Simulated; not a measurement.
# BaTiO3: single-point calculation

The run: single-point calculation of BaTiO3 (Cm, 5 atoms in the cell). Method and program: DFT, PBE, plane waves, PAW, no spin polarisation.

The structure derives from an entry of the Crystallography Open Database. Some settings of this run were made unusual or wrong on purpose. Figures and captions count atoms from 1; the log counts them from 0 in places.

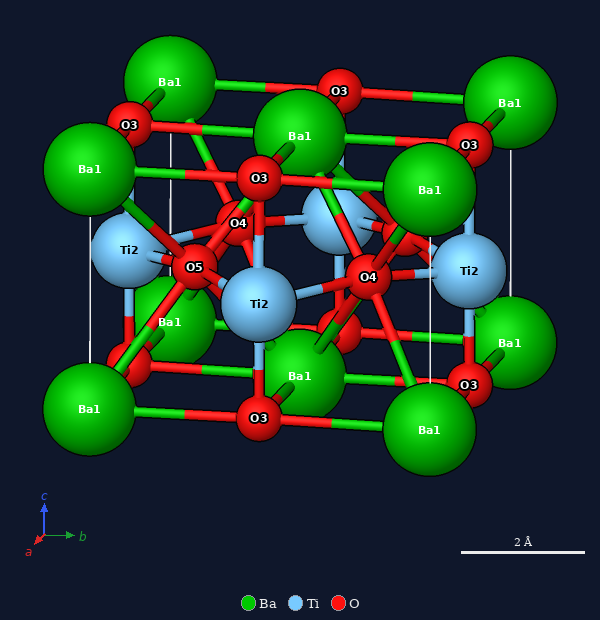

**Figure 1.** The structure (ball-and-stick view of the cell 2 times as large as that of the calculation, set on its symmetry axes, seen slightly off an axis; atoms are numbered from 1 in the order of the input). An atom can appear more than once, as a periodic image.

Input
```yaml
crystal:
  lattice:
    - [2.863070691, 1.6529946342, 2.356300394]
    - [-2.863070691, 1.6529946342, 2.356300394]
    - [0.0, -3.3059892684, 2.356300394]
  atoms:
    - { symbol: Ba, position: [0.0049545205, 0.0049545205, 0.0049545205] }
    - { symbol: Ti, position: [0.5191875227, 0.5191875227, 0.5191875227] }
    - { symbol: O, position: [0.5096135518, 0.5096135518, 0.9989899691] }
    - { symbol: O, position: [0.4883938465, 0.9777702638, 0.4883938465] }
    - { symbol: O, position: [0.9777702638, 0.4883938465, 0.4883938465] }
basis:
  ecutwfc: 420
kpoints:
  mp_grid: { grid: [6, 5, 7] }
hamiltonian:
  xc: pbe
scf:
  occupations: { method: gaussian, width: 0.05 }
  max_iter: 75
output:
  forces: true
  eigenvalues: true
  stress: true
```

Launched with:
```bash
dft run input.yaml --threads 1 --pin off --max-ram 2560MiB --backend cpu --events-out ev --progress --plain --runs-dir out
```

Output
```
Warning: crystal.symmetry: narrowed to the stabiliser of the k-point mesh — unitary ops 2 → 1; excluded 1 operation that carries a point of the 6×5×7 mesh (shift [0, 0, 0]) off the mesh (the run samples exactly the mesh kpoints.mp_grid names, as under crystal.symmetry.detect: false, and its converged state has the mesh's symmetry, not the crystal's; ε∞, the Born charges and the force constants of a linear response (`dielectric:` by the response, `phonons.method: dfpt`) are averaged over those of the crystal's operations that the state keeps within a tolerance, where `mesh_tensors`, `unaveraged_element` or `gamma_mean_max_change_ev_ang2` stands beside them; a row that `dielectric.field_direction` solves alone is averaged likewise, with nothing beside; a Γ-centred mesh of equal divisions is mapped onto itself by every operation and keeps the whole group, as does a half-shifted one under kpoints.further_shifts: images)
Engine: dft, aarch64-unknown-linux-gnu
Pseudopotentials: kind: paw
Pseudopotential: Ba, paw, valence charge 10, recommended cutoff 420 eV (normal), Ba.paw
Pseudopotential: Ti, paw, valence charge 12, recommended cutoff 420 eV (normal), Ti.paw
Pseudopotential: O, paw, valence charge 6, recommended cutoff 420 eV (normal), O.paw
Functional definition: PBE
  parameter kappa = 0.804
  parameter beta = 0.06672455060314922
  exchange = pbe_x(kappa = kappa, mu = beta*pi^2/3)
  correlation = pbe_c(beta = beta)
Crystal: 5 atoms, lattice volume = 66.909 Å³
Basis set: ecut = 420 eV, 1333 PW (Γ), exchange–correlation on 60×60×60 points (8 copies of the dense FFT grid, shifted against one another)
Bands: 25, of which v1, the nominal top of the filled ones, is band 20 counted from 1 (19 counted from 0)
Symmetry: 1 space group operations
k-points: 106 of 210 (time reversal used)
Non-local potential: Ba, projectors of the file, l = 0: 3, l = 1: 2, l = 2: 2, l = 3: 2
Non-local potential: Ti, projectors of the file, l = 0: 3, l = 1: 2, l = 2: 3, l = 3: 1
Non-local potential: O, projectors of the file, l = 0: 2, l = 1: 2, l = 2: 1
PAW form: soft (Blöchl's): semilocal exchange-correlation on the pseudo side does not see the compensation charge
PAW one-centre angular grid: Ba, 194 points (default); XC on 64 Gauss nodes
PAW one-centre angular grid: Ti, 590 points (default); XC on 64 Gauss nodes
PAW one-centre angular grid: O, 110 points (default); XC on 64 Gauss nodes
Initial density: superposition of atomic densities (neutral atoms: chi_scale 0, normalization atom), corrected by the library's trained network
Initial wavefunctions: pseudopotential atomic-orbital guess
Functional: x = pbe(κ = 0.804, μ = 0.2195149727645171), c = pbe(β = 0.06672455060314922)
SCF iter   1: F=—  HF=-10159.561277 eV  |F-HF|=—  |Δ(HF+E_count)|=         —  Δρ=1.48e-3  dr2=8.87e-4  ethr=1.77e-3  ⟨swp⟩=6.0  Hψ=13208  notcnv=0
preconditioner: auto → Resta (q_TF=auto, 2.504 Å⁻¹)  ε∞=5.7  [insulator: Δε(μ)=2.252 eV  Ē_g=11.907 eV  σ=0.050 eV  W_gap=1.00  n_scr=18 (ndim 8)  ℏωp=25.7 eV  f_vac=0.000  D(μ)=0.00/eV (n_scr^D=0)  ε∞_Penn≈5.7]
SCF iter   2: F=—  HF=-10159.561690 eV  |F-HF|=—  |Δ(HF+E_count)|=   4.13e-4  Δρ=7.26e-4  dr2=2.13e-4  ethr=2.22e-6  ⟨swp⟩=2.0  Hψ=5456  notcnv=0
SCF iter   3: F=—  HF=-10159.561893 eV  |F-HF|=—  |Δ(HF+E_count)|=   2.03e-4  Δρ=1.09e-4  dr2=1.14e-5  ethr=5.32e-7  ⟨swp⟩=2.9  Hψ=4436  notcnv=0
SCF iter   4: F=—  HF=-10159.562036 eV  |F-HF|=—  |Δ(HF+E_count)|=   1.43e-4  Δρ=3.65e-5  dr2=8.90e-7  ethr=2.84e-8  ⟨swp⟩=2.2  Hψ=4428  notcnv=0
iter 5 did not close the SCF: its close was put off for the readings that it lacked (scf_convergence_deferred on its scf_iter line)
SCF iter   5: F=-10159.562036 eV  HF=-10159.562036 eV  |F-HF|=5.05e-8  |Δ(HF+E_count)|=   1.69e-7  Δρ=1.18e-5  dr2=8.74e-8  ethr=2.22e-9  ⟨swp⟩=2.7  Hψ=4774  notcnv=0
SCF iter   6: F=-10159.562036 eV  HF=-10159.562036 eV  |F-HF|=1.94e-9  |Δ(HF+E_count)|=   1.18e-8  Δρ=3.19e-6  dr2=5.43e-9  ethr=2.19e-10  ⟨swp⟩=7.1  Hψ=13006  notcnv=0
SCF 1 converged in 6 iterations: F = -10159.562036 eV  dr2 = 5.43e-9
  greatest PAW one-centre occupation: 0.999 electrons in one spin orbital (limit 2), on the Ti atom at site 1 (counted from 0), in its partial waves of l = 0
```

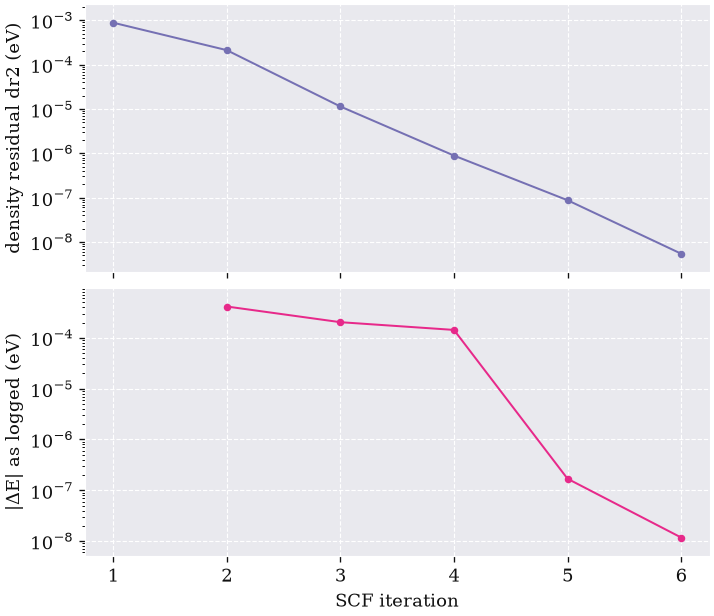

**Figure 2.** Convergence of the self-consistent field: density residual dr2 and size of the energy change against the SCF iteration. The residual falls at every step.

```
SCF converged after 6 iterations
Free energy (F): -10159.562036 eV
Harris-Foulkes:  -10159.562036 eV  (|F-HF|=1.94e-9)
Internal energy: -10159.562036 eV  (E = F + TS)
E sigma→0 (E₀):  -10159.562036 eV
Fermi energy:    10.788808 eV
--- Per-component energies (eV) ---
  E_band       = -162.963925
  E_kinetic    = 967.868312
  E_local      = -2175.730482  (includes V_loc(G=0)·N_el)
  E_nonlocal   = 203.736649
  E_hartree    = 847.632548
  E_xc         = -490.697667
  E_vxc        = -545.056524  (∫ρ·V_xc dr)
  E_paw        = -6744.518819  (= ΣΔE_a)
  E_vpaw       = -309.056116  (= ΣTr[D̂ρ^β])
  E_aug_tail   = 0.007367  (compensation charges beyond the density's cutoff)
  E_ewald      = -2767.859945
  E_smearing   = -0.000000  (= −TS)
  E_closure    = 0.000000  (closes the sum)
  Σ components = -10159.562036   (vs F -10159.562036, Δ=0.00e0)
--- Forces (eV/Å), atoms counted from 1 ---
  atom   1  Ba     0.00003893    -0.05730426     0.08621297
  atom   2  Ti     0.00208281     0.19312873     0.26120477
  atom   3  O     -0.00010738     0.21803235    -0.91236606
  atom   4  O     -0.18996148    -0.17641648     0.28175039
  atom   5  O      0.18794684    -0.17743541     0.28317174
  max |Σ_I F_I| component: 2.62e-5 eV/Å
--- Stress (GPa, compression-positive) ---
       -0.299458       0.000904       0.002123
        0.000904      -1.554653       0.647956
        0.002123       0.647956      -1.268700
  P = ⅓ Tr σ = -1.0409 GPa (-10.409 kbar)
--- Band table (eV; the first three rows and the last of 106) ---
  k-point 0: bands = ["-46.6757", "-22.9413", "-22.9401", "-22.8936", "-15.0814", "-7.0252", "-6.3903", "-6.3119", "-0.2661", "-0.2511", "-0.2497", "7.4354", "7.4608", "7.4876", "8.3352", "8.4246", "8.6320", "9.1177", "9.2388", "9.3661", "11.9220", "12.0706", "12.3031", "13.8975", "14.0589"]
  k-point 1: bands = ["-46.6756", "-22.9410", "-22.9397", "-22.9017", "-15.0637", "-7.0387", "-6.3847", "-6.2901", "-0.2267", "-0.2246", "-0.2018", "7.1836", "7.4005", "7.4081", "8.0973", "8.2800", "8.5857", "8.7890", "9.1633", "9.2011", "12.1223", "12.3179", "12.3634", "14.0614", "14.3612"]
  k-point 2: bands = ["-46.6753", "-22.9404", "-22.9390", "-22.9199", "-15.0232", "-7.1128", "-6.3721", "-6.1871", "-0.1706", "-0.1642", "-0.0620", "6.5382", "7.2424", "7.2452", "7.7607", "7.9415", "8.3562", "8.4207", "8.8674", "8.9775", "12.2794", "12.8272", "12.8672", "14.0572", "15.0981"]
  k-point 105: bands = ["-46.6743", "-22.9801", "-22.9758", "-22.8983", "-14.9182", "-6.6039", "-6.3400", "-6.2855", "-0.4383", "-0.3814", "-0.1180", "5.7250", "6.1313", "6.3051", "7.1665", "7.2809", "7.7381", "8.9502", "8.9589", "9.4915", "13.2686", "13.4449", "13.6872", "15.0361", "16.8520"]
```

What the run reported

```csv
quantity,value
outcome,converged
space group (tolerance 0.01 Å),Cm (8)
electrons treated,40
free energy,−10159.5620 eV
Fermi energy,10.789 eV
gap on the k-point mesh,2.27 eV
pressure,−1.04 GPa
largest force (length of the vector),0.938 eV/Å
hardware,"1 thread of Arm Neoverse V2, 24 GiB of memory available, shared host"
wall time,15 s
peak memory,0.4 GiB
```

Notes

A setting was made wrong on purpose: a mesh that breaks the symmetry (`kpoints.mp_grid.grid`). It hardly changed the energy here: the run converged to that of the sound run within 1 meV per atom. The program warns: the k-point mesh lowers the symmetry that the run can use.
